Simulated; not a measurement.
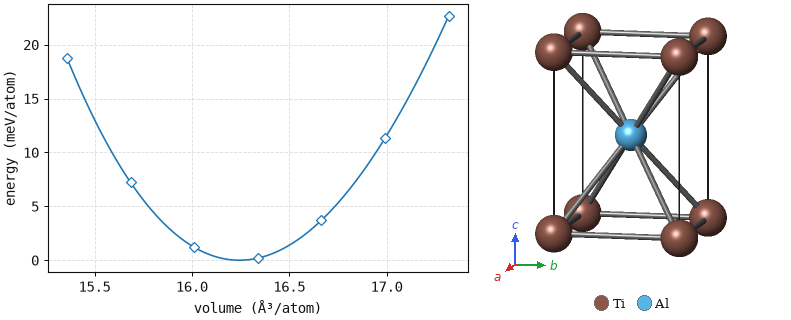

The picture above shows the energy against volume for TiAl, space group P4/mmm (No. 123). The conventional cell is drawn beside the plot.

Structure:
```xyz
2
Lattice="2.8373 0.0000 0.0000 0.0000 2.8373 0.0000 0.0000 0.0000 4.0591" Properties=species:S:1:pos:R:3 pbc="T T T"
Ti    0.0000    0.0000    0.0000
Al    1.4186    1.4186    2.0295
```

How it was computed, with an electronic-structure code: plane-wave DFT, no spin polarisation; energies at scaled volumes of the given cell, shape and fractions fixed, counted from the fit's minimum, third-order Birch-Murnaghan fit. Level: PBE.

k mesh 9×9×7; occupations Fermi–Dirac; smearing width 0.05 eV; potentials built-in PAW; wave cutoff 420 eV; density cutoff 1680 eV.

This calculation gives: equilibrium volume 16.24 Å³/atom and bulk modulus 114 GPa.

Now the level changes from PBE to r2SCAN. The second calculation uses wave cutoff 500.0 eV. Predict the effect.

The equilibrium volume falls from 16.24 to 16.07 Å³/atom (−1.0 %) and the bulk modulus rises from 114 to 121 GPa (+6.1 %).

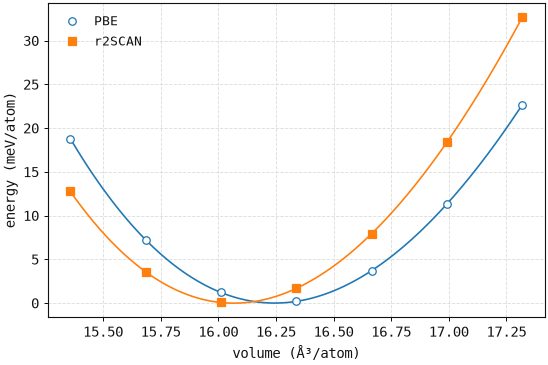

The two results together.

For both, limits of the calculation: the atomic fractions, and in a volume scan the shape, are frozen while scaling, which makes layered, chain and framework solids too stiff.

V0 and the bulk modulus come from third-order Birch–Murnaghan fits.

Wall times with 2 atoms in the input: PBE single point (7 runs), 1 to 1.6 s each; r2SCAN single point (7 runs), 2.3 to 4.2 s each; PBE equation of state, 9.2 s; r2SCAN equation of state, 22 s. They ran on 2 threads of Intel Xeon Platinum 8259CL (Skylake/Cascade Lake). The times give a sense of scale, and aren't a controlled comparison. The hosts were shared, and the program was a development build.
